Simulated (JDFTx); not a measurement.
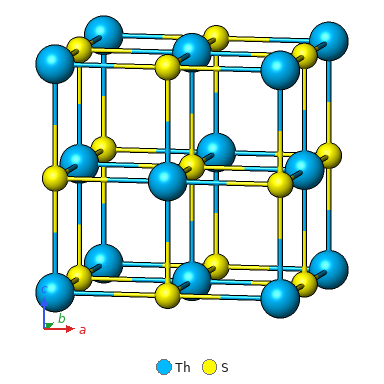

System: ThS, space group Fm-3m (No. 225). The picture shows the conventional cell.

Starting cell:
```
CELL_PARAMETERS angstrom
0.00000 2.84100 2.84100
2.84100 0.00000 2.84100
2.84100 2.84100 0.00000
ATOMIC_POSITIONS crystal
Th 0.00000 0.00000 0.00000
S 0.50000 0.50000 0.50000
```

Method: plane-wave DFT, no spin polarisation; energies at scaled volumes of the given cell, shape and fractions fixed, counted from the fit's minimum, third-order Birch-Murnaghan fit (JDFTx 1.7.0 (patched build)). Level: PBE.

- k mesh: 8×8×8
- occupations: Fermi–Dirac
- smearing width: 0.05 eV
- potentials: PseudoDojo SR PBE 0.5 standard unnamed-code NC SR PBE
- wave cutoff: 952.4 eV
- density cutoff: 7619 eV

What does the calculation give for the energy against volume? The volume takes the values 22.01, 22.47, 22.93, 23.39, 23.85, 24.31 Å³/atom.

A third-order Birch–Murnaghan fit gives V0 = 23.39 Å³/atom, B0 = 118 GPa and B′ = 4.5. The energy is 33.45 meV/atom at volume 22.01 Å³/atom and 12.34 meV/atom at 24.31 Å³/atom; the lowest computed point is at volume 23.39 Å³/atom (0.00 meV/atom), and no other minimum shows.

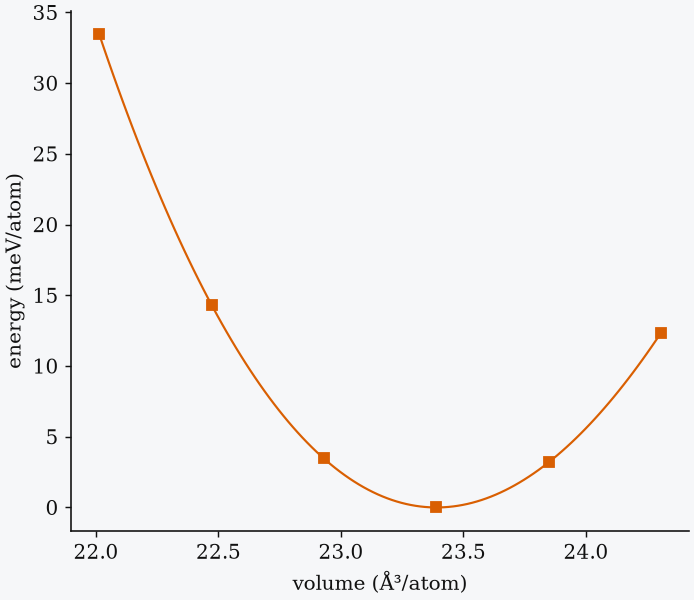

Keep in mind: spin-orbit coupling left out, heavy elements.
